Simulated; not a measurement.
System: SiC, space group P6_3mc (No. 186).

The given structure:
```cif
data_structure
_symmetry_space_group_name_H-M 'P 1'
_symmetry_Int_Tables_number 1
_cell_length_a 3.0918
_cell_length_b 3.0918
_cell_length_c 5.0740
_cell_angle_alpha 90.000
_cell_angle_beta 90.000
_cell_angle_gamma 120.000
_cell_volume 42.00
loop_
_atom_site_label
_atom_site_type_symbol
_atom_site_fract_x
_atom_site_fract_y
_atom_site_fract_z
_atom_site_occupancy
Si1 Si 0.33333 0.66667 0.00456 1
Si2 Si 0.66667 0.33333 0.50456 1
C1 C 0.33333 0.66667 0.38044 1
C2 C 0.66667 0.33333 0.88044 1
```

Method: third-order Birch-Murnaghan fit to density functional energies at scaled volumes of the given relaxed cell, shape and atoms relaxed at each volume (as far as symmetry leaves them free); energies count from the fitted minimum; plane waves with PAW datasets, Γ-centred k mesh. Level: PBE, no spin polarisation.

- wave cutoff: 420 eV
- k mesh: 12×12×6
- occupations: Gaussian
- smearing width: 0.02 eV

Predict the energy above the minimum and pressure against volume. The volume takes the values 9.241, 9.556, 9.871, 10.186, 10.501, 10.816, 11.131, 11.551 Å³/atom.

A third-order Birch–Murnaghan fit gives V0 = 10.50 Å³/atom, B0 = 213 GPa and B′ = 3.9. The energy above the minimum is 124.3 meV/atom at volume 9.241 Å³/atom and 59.5 meV/atom at 11.551 Å³/atom; the lowest computed point is at volume 10.501 Å³/atom (0.0 meV/atom). The pressure falls from 35.01 GPa at volume 9.241 Å³/atom to −16.79 GPa at 11.551 Å³/atom, and changes sign near 10.50 Å³/atom.

```json
{"volume (Å³/atom)": "9.241", "energy above the minimum (meV/atom)": "124.3", "pressure (GPa)": "35.01"}
{"volume (Å³/atom)": "9.556", "energy above the minimum (meV/atom)": "66.3", "pressure (GPa)": "24.23"}
{"volume (Å³/atom)": "9.871", "energy above the minimum (meV/atom)": "28.0", "pressure (GPa)": "14.95"}
{"volume (Å³/atom)": "10.186", "energy above the minimum (meV/atom)": "6.7", "pressure (GPa)": "6.94"}
{"volume (Å³/atom)": "10.501", "energy above the minimum (meV/atom)": "0.0", "pressure (GPa)": "0.04"}
{"volume (Å³/atom)": "10.816", "energy above the minimum (meV/atom)": "5.9", "pressure (GPa)": "-5.92"}
{"volume (Å³/atom)": "11.131", "energy above the minimum (meV/atom)": "22.7", "pressure (GPa)": "-11.05"}
{"volume (Å³/atom)": "11.551", "energy above the minimum (meV/atom)": "59.5", "pressure (GPa)": "-16.79"}
```

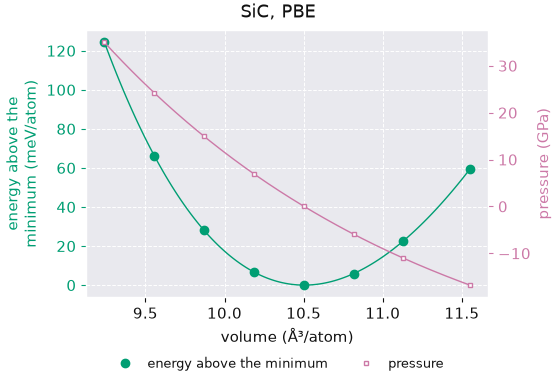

Wall time of the runs with 4 atoms in the input, where recorded: PBE cell relaxation, 14 s; PBE fixed-volume relaxation (7 runs), 11 to 19 s each. They ran on one thread of Arm Neoverse V1. Launch command: `dft run input.yaml --threads 1 --pin off --max-ram 2560MiB --backend cpu --events-out ev --progress --plain --runs-dir out`. The times give a sense of scale, and aren't a controlled comparison. The hosts were shared with other jobs. The program was a development build.
